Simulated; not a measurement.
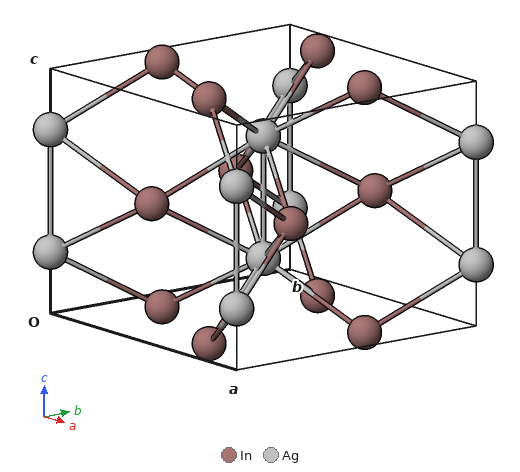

Crystal: In2Ag, the end point of a relaxation at fixed volume with DFT PBE, scalar-relativistic, plane waves, PAW. One unit cell is drawn above. The drawing is computed from the coordinates (standard cell, symmetry found to 0.002 Å).

```xyz
12
Lattice="6.6753 0.0000 0.0000 0.0000 6.6753 0.0000 0.0000 0.0000 5.5442" Properties=species:S:1:pos:R:3 pbc="T T T"
In    4.3656    1.0280    0.0000
In    2.3097    1.0280    2.7721
In    5.6473    2.3097    2.7721
In    1.0280    2.3097    0.0000
Ag    0.0000    0.0000    4.1581
Ag    0.0000    0.0000    1.3860
In    1.0280    4.3656    2.7721
In    5.6473    4.3656    0.0000
In    2.3097    5.6473    0.0000
In    4.3656    5.6473    2.7721
Ag    3.3376    3.3376    1.3860
Ag    3.3376    3.3376    4.1581
```

What is its point group?

Answer. 4/mmm (D4h), order 16, tetragonal system: one fourfold axis, four twofold axes, five mirror planes, an inversion centre.

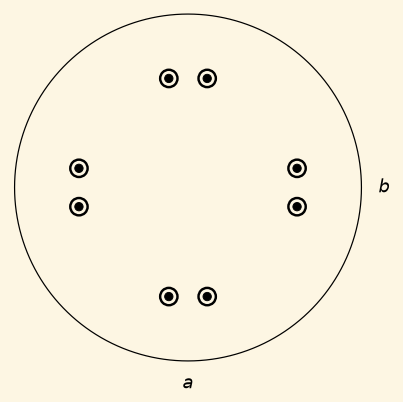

Stereographic projection: filled dots lie in the upper hemisphere, open rings in the lower. The poles are one general form. The c axis points at the viewer.

What does this class allow?

Answer. Class 4/mmm is centrosymmetric, so neither piezoelectric nor pyroelectric; it is not chiral. Its Laue class is 4/mmm.

Timing: the PBE fixed-volume relaxation behind this (6 atoms in its input) needed 82 s (wall time) on one thread (processor not recorded). The program was a development build.
